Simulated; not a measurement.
# Run report: RhTe₂, single-point calculation

The run: single-point calculation of RhTe₂ (3 atoms in the cell). Method and program: DFT PBE, scalar-relativistic, plane waves, PAW, no spin polarisation.

The structure derives from an entry of the Crystallography Open Database. It belongs to a series of runs on one base structure; here: input drawn at random. Figures and captions count atoms from 1; the log counts them from 0 in places.

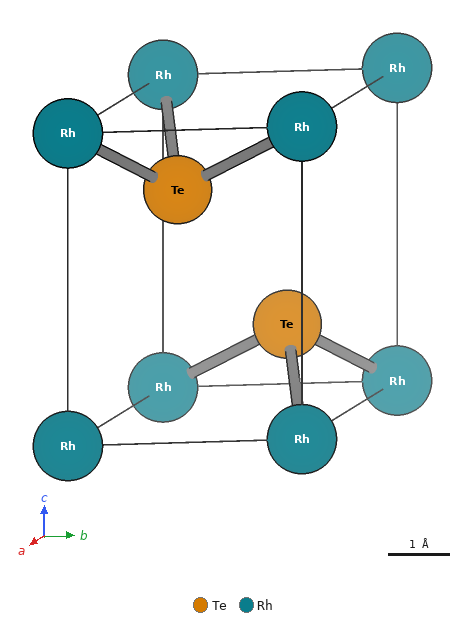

Fig. 1: The structure as given in the input (ball-and-stick view of the cell of the calculation, seen slightly off an axis).

## Key numbers

```json
{"quantity": "outcome", "value": "converged"}
{"quantity": "space group (tolerance 0.01 Å)", "value": "P-3m1 (164)"}
{"quantity": "electrons treated", "value": "49"}
{"quantity": "free energy", "value": "−20363.9144 eV"}
{"quantity": "Fermi energy", "value": "12.785 eV"}
{"quantity": "gap on the k-point mesh", "value": "none (metallic)"}
{"quantity": "pressure", "value": "3.64 GPa"}
{"quantity": "largest force (length of the vector)", "value": "0.293 eV/Å"}
{"quantity": "hardware", "value": "1 thread of an x86-64 CPU, shared host"}
{"quantity": "wall time", "value": "6.2 s"}
{"quantity": "peak memory", "value": "0.37 GiB"}
```

## Input file
```yaml
crystal:
  lattice:
    - [3.9200001806, 0.0, 0.0]
    - [-1.9600000903, 3.3948197393, 0.0]
    - [0.0, 0.0, 5.41]
  atoms:
    - { symbol: Te, position: [0.3333333333, 0.6666666667, 0.25] }
    - { symbol: Te, position: [0.6666666667, 0.3333333333, 0.75] }
    - { symbol: Rh, position: [0.0, 0.0, 0.0] }
basis:
  ecutwfc: 420
kpoints:
  mp_grid: { grid: [6, 6, 4] }
hamiltonian:
  xc: pbe
scf:
  occupations: { method: gaussian, width: 0.1 }
output:
  forces: true
  stress: true
  eigenvalues: true
```

Launch command:
```bash
dft run input.yaml --threads 1 --pin off --max-ram 1331MiB --backend cpu --events-out ev --progress --plain --runs-dir out
```

## Log
```
Engine: dft, x86_64-unknown-linux-gnu
Pseudopotentials: kind: paw
Pseudopotential: Te, paw, valence charge 16, recommended cutoff 420 eV (normal), Te.paw
Pseudopotential: Rh, paw, valence charge 17, recommended cutoff 420 eV (normal), Rh.paw
Functional definition: PBE
  parameter kappa = 0.804
  parameter beta = 0.06672455060314922
  exchange = pbe_x(kappa = kappa, mu = beta*pi^2/3)
  correlation = pbe_c(beta = beta)
Crystal: 3 atoms, lattice volume = 71.995 Å³
Basis set: ecut = 420 eV, 1399 PW (Γ), exchange–correlation on 54×54×80 points (8 copies of the dense FFT grid, shifted against one another)
Bands: 30, of which v1, the nominal top of the filled ones, is band 25 counted from 1 (24 counted from 0)
Symmetry: 12 space group operations
Space group: P-3m1 (ITA 164), of the structure as read, at distance tolerance 4.2e-5 Å
k-points: 24 of 144
Non-local potential: Te, projectors of the file, l = 0: 2, l = 1: 2, l = 2: 2, l = 3: 2
Non-local potential: Rh, projectors of the file, l = 0: 3, l = 1: 2, l = 2: 2, l = 3: 1
PAW form: soft (Blöchl's): semilocal exchange-correlation on the pseudo side does not see the compensation charge
PAW one-centre angular grid: Te, 590 points (default); XC on 64 Gauss nodes
PAW one-centre angular grid: Rh, 590 points (default); XC on 64 Gauss nodes
Initial density: superposition of atomic densities (neutral atoms: chi_scale 0, normalization atom), corrected by the library's trained network
Initial wavefunctions: pseudopotential atomic-orbital guess
Functional: x = pbe(κ = 0.804, μ = 0.2195149727645171), c = pbe(β = 0.06672455060314922)
SCF iter   1: F=—  HF=-20363.916515 eV  |F-HF|=—  |Δ(HF+E_count)|=         —  Δρ=4.85e-3  dr2=2.60e-2  ethr=1.77e-3  ⟨swp⟩=6.3  Hψ=3099  notcnv=0
preconditioner: auto → LDOS  [metal: Δε(μ)=0.072 eV  Ē_g=8.784 eV  σ=0.100 eV  W_gap=0.39  n_scr=22 (ndim 8)  ℏωp=20.1 eV  f_vac=0.014  D(μ)=2.34/eV (n_scr^D=22)  β→1.0]
SCF iter   2: F=—  HF=-20363.915220 eV  |F-HF|=—  |Δ(HF+E_count)|=   1.29e-3  Δρ=2.99e-3  dr2=4.71e-3  ethr=5.31e-5  ⟨swp⟩=2.0  Hψ=1200  notcnv=0  defer=7
SCF iter   3: F=—  HF=-20363.914414 eV  |F-HF|=—  |Δ(HF+E_count)|=   8.06e-4  Δρ=6.99e-4  dr2=4.19e-4  ethr=9.62e-6  ⟨swp⟩=2.0  Hψ=1264  notcnv=0  defer=8
SCF iter   4: F=—  HF=-20363.914383 eV  |F-HF|=—  |Δ(HF+E_count)|=   3.10e-5  Δρ=1.51e-4  dr2=2.35e-5  ethr=8.54e-7  ⟨swp⟩=2.2  Hψ=891  notcnv=0  defer=8
SCF iter   5: F=—  HF=-20363.914379 eV  |F-HF|=—  |Δ(HF+E_count)|=   4.27e-6  Δρ=5.10e-5  dr2=1.99e-6  ethr=4.80e-8  ⟨swp⟩=2.0  Hψ=1177  notcnv=0  defer=8
SCF iter   6: F=-20363.914378 eV  HF=-20363.914378 eV  |F-HF|=5.26e-8  |Δ(HF+E_count)|=   4.10e-7  Δρ=9.20e-6  dr2=3.56e-8  ethr=2.04e-10  ⟨swp⟩=8.4  Hψ=4021  notcnv=0
SCF 1 converged in 6 iterations: F = -20363.914378 eV  dr2 = 3.56e-8
  greatest PAW one-centre occupation: 1.000 electrons in one spin orbital (limit 2), on the Rh atom at site 2 (counted from 0), in its partial waves of l = 0
SCF converged after 6 iterations
Free energy (F): -20363.914378 eV
Harris-Foulkes:  -20363.914378 eV  (|F-HF|=5.26e-8)
Internal energy: -20363.902974 eV  (E = F + TS)
E sigma→0 (E₀):  -20363.908676 eV
Entropy (-TS):   -0.011405 eV (-3.802 meV/atom)
Fermi energy:    12.785354 eV
--- Per-component energies (eV) ---
  E_band       = -640.087200
  E_kinetic    = 939.084327
  E_local      = -4698.406653  (includes V_loc(G=0)·N_el)
  E_nonlocal   = -264.318593
  E_hartree    = 2453.171069
  E_xc         = -471.806400
  E_vxc        = -488.741587  (∫ρ·V_xc dr)
  E_paw        = -12913.569998  (= ΣΔE_a)
  E_vpaw       = -1034.056176  (= ΣTr[D̂ρ^β])
  E_aug_tail   = 0.000523  (compensation charges beyond the density's cutoff)
  E_ewald      = -5408.057249
  E_smearing   = -0.011405  (= −TS)
  E_closure    = 0.000000  (closes the sum)
  Σ components = -20363.914378   (vs F -20363.914378, Δ=0.00e0)
--- Forces (eV/Å), atoms counted from 1 ---
  atom   1  Te     0.00000000    -0.00000000     0.29294579
  atom   2  Te    -0.00000000     0.00000000    -0.29294579
  atom   3  Rh    -0.00000000    -0.00000000     0.00000000
  max |Σ_I F_I| component: 1.16e-18 eV/Å
--- Stress (GPa, compression-positive) ---
        3.994653      -0.000000      -0.000000
       -0.000000       3.994653      -0.000000
       -0.000000      -0.000000       2.932906
  P = ⅓ Tr σ = 3.6407 GPa (36.407 kbar)
--- Band table (eV; the first three rows and the last of 24) ---
  k-point 0: bands = ["-65.3958", "-33.3528", "-33.3528", "-33.3042", "-24.2460", "-24.2460", "-24.2346", "-24.2341", "-24.2236", "-24.2236", "-24.2205", "-24.2205", "-24.2164", "-24.2164", "-0.4630", "2.5315", "6.9241", "8.4677", "8.4677", "10.6162", "10.6162", "11.6543", "13.2955", "13.2955", "14.8283", "15.0264", "15.0264", "16.7202", "19.2875", "19.9352"]
  k-point 1: bands = ["-65.3958", "-33.3528", "-33.3528", "-33.3043", "-24.2429", "-24.2429", "-24.2348", "-24.2339", "-24.2275", "-24.2275", "-24.2214", "-24.2214", "-24.2146", "-24.2146", "-0.2059", "1.8447", "7.9265", "8.5094", "8.5094", "10.6026", "10.6026", "11.5445", "12.9711", "12.9711", "13.7746", "15.5052", "15.5052", "17.1194", "19.6944", "19.6944"]
  k-point 2: bands = ["-65.3958", "-33.3528", "-33.3528", "-33.3043", "-24.2362", "-24.2362", "-24.2350", "-24.2346", "-24.2346", "-24.2337", "-24.2222", "-24.2222", "-24.2134", "-24.2134", "0.2930", "1.0160", "8.5528", "8.5528", "9.2282", "10.5910", "10.5910", "11.0641", "12.7153", "12.7153", "12.8536", "15.9711", "15.9711", "17.8886", "19.3695", "19.3695"]
  k-point 23: bands = ["-65.3955", "-33.3579", "-33.3579", "-33.3041", "-24.2408", "-24.2408", "-24.2371", "-24.2346", "-24.2261", "-24.2261", "-24.2175", "-24.2161", "-24.2161", "-24.2135", "1.7913", "1.7913", "7.6370", "7.6370", "8.4629", "9.4793", "10.0674", "10.0674", "10.8867", "11.5751", "11.5751", "15.8004", "15.8004", "20.0165", "20.0165", "20.5573"]
```

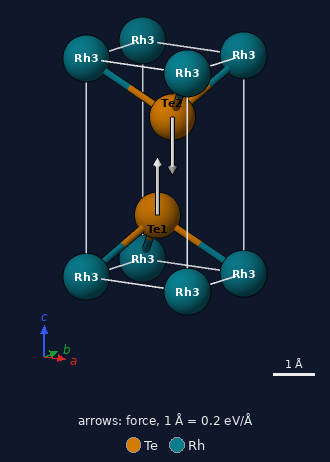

Fig. 2: Forces on the atoms as white arrows (ball-and-stick view of the cell of the calculation, seen slightly off an axis; atoms are numbered from 1 in the order of the input). The largest act on Te1, Te2 (0.29 eV/Å). The geometry is not a stationary point of this energy.
